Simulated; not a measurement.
## Energy of Al2Cu along a strain of the cell

System: Al2Cu (Immm, 3 atoms in the cell).
Method: DFT r2SCAN, scalar-relativistic, plane waves, PAW, no spin polarisation.

The 9 runs differ only in the geometry, by a strain of the cell at fixed fractional positions. Against run 5, the strain is εyy = η. The structure derives from a Materials Project entry.

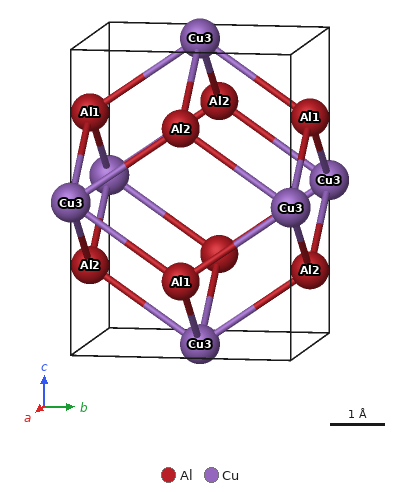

Figure 1. The structure of run 5 (ball-and-stick view of the cell 2 times as large as that of the calculation, set on its symmetry axes, seen slightly off an axis; atoms are numbered from 1 in the order of the input). An atom can appear more than once, as a periodic image.

**Input of run 5**
```yaml
crystal:
  lattice:
    - [-2.0273575169, 2.0780414548, 2.8669875134]
    - [2.0273575169, -2.0780414548, 2.8669875134]
    - [2.0273575169, 2.0780414548, -2.8669875134]
  atoms:
    - { symbol: Al, position: [0.75, 0.25, 0.5] }
    - { symbol: Al, position: [0.25, 0.75, 0.5] }
    - { symbol: Cu, position: [0.5, 0.5, 0.0] }
basis:
  ecutwfc: 500
kpoints:
  mp_grid: { grid: [16, 16, 16] }
hamiltonian:
  xc: r2scan
scf:
  occupations: { method: gaussian, width: 0.15 }
output:
  forces: true
  stress: true
  eigenvalues: true
```

Command:
```bash
dft run input.yaml --threads 1 --pin off --max-ram 2560MiB --backend cpu --events-out ev --progress --plain --runs-dir out
```

Lattice vectors (Å) and fractional positions of run 5:
```
  -2.027358    2.078041    2.866988
   2.027358   -2.078041    2.866988
   2.027358    2.078041   -2.866988
Al  0.750000  0.250000  0.500000
Al  0.250000  0.750000  0.500000
Cu  0.500000  0.500000  0.000000
```

Run 7 differs from it as follows:
```diff
-    - [-2.0273575169, 2.0780414548, 2.8669875134]
-    - [2.0273575169, -2.0780414548, 2.8669875134]
-    - [2.0273575169, 2.0780414548, -2.8669875134]
+    - [-2.0273575169, 2.1794093307, 2.8669875134]
+    - [2.0273575169, -2.1794093307, 2.8669875134]
+    - [2.0273575169, 2.1794093307, -2.8669875134]
```

**Results, with one run withheld**

| run | strain parameter η (%) | free energy per atom, from the lowest run given (meV) | pressure (GPa) |
| --- | --- | --- | --- |
| 1 | −12.1951 | 117.86 | 15.07 |
| 2 | −9.7561 | 61.36 | 10.41 |
| 3 | −7.3171 | 22.77 | 6.38 |
| 4 | −4.8780 | 0.71 | 2.95 |
| 5 | 0.0000 | 0.00 | −2.42 |
| 6 | 2.4390 | 17.87 | −4.46 |
| 7 | 4.8780 | ? | ? |
| 8 | 6.0976 | 62.27 | −6.75 |
| 9 | 7.3171 | 80.61 | −7.32 |

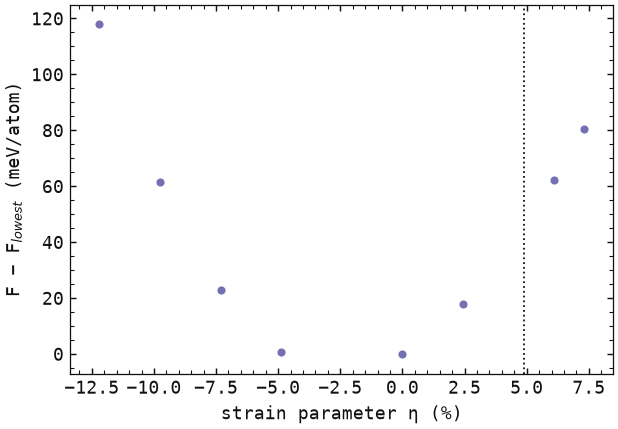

Figure 2. Free energy per atom of the runs given; the dotted line marks run 7.

What should run 7 give?

A cubic polynomial in the coordinate, fitted to the 8 runs given, misses them by at most 0.18 meV per atom. With x = η + 2.2866, it reads F = −6.0995 + 0.29812 x + 1.0992 x² − 0.019631 x³ (meV per atom). At run 7 it gives 45.24 meV per atom, and the run itself gives 45.50. The fit has its minimum at η = −2.4217 %.

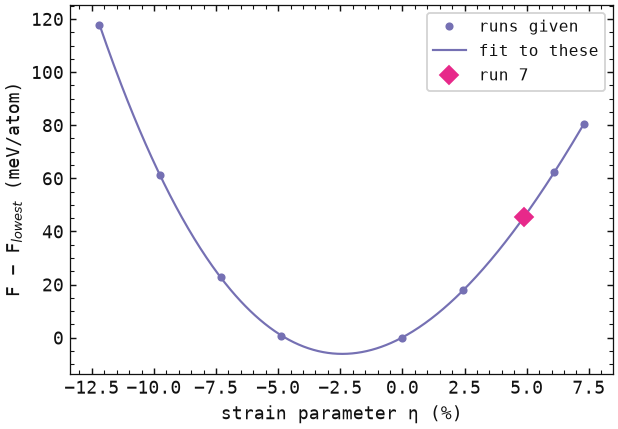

Figure 3. The fit and the withheld run.

**Output, shortened to warnings, some set-up lines, iterations and results (run 7)**
```
Basis set: ecut = 500 eV, 1303 PW (Γ), exchange–correlation on 128×128×128 points (64 copies of the dense FFT grid, shifted against one another)
Symmetry: 8 space group operations
k-points: 621 of 4096
Initial density: superposition of atomic densities (neutral atoms: chi_scale 0, normalization atom), corrected by the library's trained network
[...]
SCF iter   1: F=—  HF=-7712.548058 eV  |F-HF|=—  |Δ(HF+E_count)|=         —  Δρ=2.42e-2  dr2=2.10e-1  dr2_τ=9.02e-3  ethr=1.77e-3  ⟨swp⟩=5.1  Hψ=53274  notcnv=0
SCF iter   2: F=—  HF=-7712.577097 eV  |F-HF|=—  |Δ(HF+E_count)|=   2.90e-2  Δρ=2.07e-2  dr2=1.13e-1  dr2_τ=1.10e-3  ethr=8.42e-4  ⟨swp⟩=2.0  Hψ=22607  notcnv=0  defer=143
SCF iter   3: F=—  HF=-7712.545063 eV  |F-HF|=—  |Δ(HF+E_count)|=   3.20e-2  Δρ=4.47e-3  dr2=1.30e-2  dr2_τ=3.11e-5  ethr=4.51e-4  ⟨swp⟩=2.0  Hψ=17477  notcnv=0  defer=143
SCF iter   4: F=—  HF=-7712.541946 eV  |F-HF|=—  |Δ(HF+E_count)|=   3.12e-3  Δρ=1.31e-3  dr2=5.71e-4  dr2_τ=1.18e-5  ethr=5.22e-5  ⟨swp⟩=1.0  Hψ=15528  notcnv=0  defer=140
SCF iter   5: F=—  HF=-7712.542141 eV  |F-HF|=—  |Δ(HF+E_count)|=   1.95e-4  Δρ=6.54e-4  dr2=2.04e-4  dr2_τ=1.06e-6  ethr=2.28e-6  ⟨swp⟩=2.1  Hψ=14336  notcnv=0  defer=140
SCF iter   6: F=—  HF=-7712.542111 eV  |F-HF|=—  |Δ(HF+E_count)|=   2.98e-5  Δρ=2.44e-4  dr2=4.56e-5  dr2_τ=1.89e-7  ethr=8.17e-7  ⟨swp⟩=2.4  Hψ=17073  notcnv=0  defer=140
SCF iter   7: F=—  HF=-7712.542107 eV  |F-HF|=—  |Δ(HF+E_count)|=   4.26e-6  Δρ=7.01e-5  dr2=4.13e-6  dr2_τ=1.48e-8  ethr=1.82e-7  ⟨swp⟩=1.7  Hψ=13865  notcnv=0  defer=140
SCF iter   8: F=—  HF=-7712.542106 eV  |F-HF|=—  |Δ(HF+E_count)|=   4.17e-7  Δρ=1.73e-5  dr2=2.55e-7  dr2_τ=1.06e-9  ethr=1.65e-8  ⟨swp⟩=2.0  Hψ=14816  notcnv=0  defer=140
SCF iter   9: F=-7712.542106 eV  HF=-7712.542106 eV  |F-HF|=1.31e-9  |Δ(HF+E_count)|=   1.43e-8  Δρ=2.21e-6  dr2=4.88e-9  dr2_τ=2.38e-11  ethr=4.00e-10  ⟨swp⟩=5.1  Hψ=39172  …
SCF 1 converged in 9 iterations: F = -7712.542106 eV  dr2 = 4.88e-9
SCF converged after 9 iterations
Free energy (F): -7712.542106 eV
Harris-Foulkes:  -7712.542106 eV  (|F-HF|=1.31e-9)
Internal energy: -7712.532688 eV  (E = F + TS)
E sigma→0 (E₀):  -7712.537397 eV
Entropy (-TS):   -0.009418 eV (-3.139 meV/atom)
Fermi energy:    8.452514 eV
--- Per-component energies (eV) ---
  E_band       = -534.056344
  E_kinetic    = 343.488939
  E_local      = -5998.081853  (includes V_loc(G=0)·N_el)
  E_nonlocal   = 405.346571
  E_hartree    = 2687.685647
  E_xc         = -157.165523
  E_vxc        = -187.622954  (∫ρ·V_xc dr)
  E_paw        = -2616.946128  (= ΣΔE_a)
  E_vpaw       = -484.536312  (= ΣTr[D̂ρ^β])
  E_aug_tail   = 0.000146  (compensation charges beyond the density's cutoff)
  E_vtau       = 11.982167  (kinetic-family band-sum trace: ∫τ·v_τ [+ j·A + Jᵃ·Aᵃ] dr)
  E_ewald      = -2376.439163
  E_core_change = -0.421324  (= ΣΔE_core)
  E_smearing   = -0.009418  (= −TS)
  E_closure    = -0.000000  (closes the sum)
  Σ components = -7712.542106   (vs F -7712.542106, Δ=0.00e0)
--- Forces (eV/Å), atoms counted from 1 ---
  atom   1  Al    -0.00000000    -0.00000000     0.22561688
  atom   2  Al     0.00000000     0.00000000    -0.22561688
  atom   3  Cu     0.00000000     0.00000000    -0.00000000
  max |Σ_I F_I| component: 2.52e-29 eV/Å
--- Stress (GPa, compression-positive) ---
       -1.711263      -0.000000      -0.000000
       -0.000000     -12.958624       0.000000
       -0.000000       0.000000      -3.584289
  P = ⅓ Tr σ = -6.0847 GPa (-60.847 kbar)
```

Run times: 9 timed runs behind this (r2SCAN single point; inputs of 3 atoms) needed 42 to 49 s of wall time each (median 44 s), on one thread of Intel Xeon at 2.7 GHz. The hosts were shared, and the program was a development build.
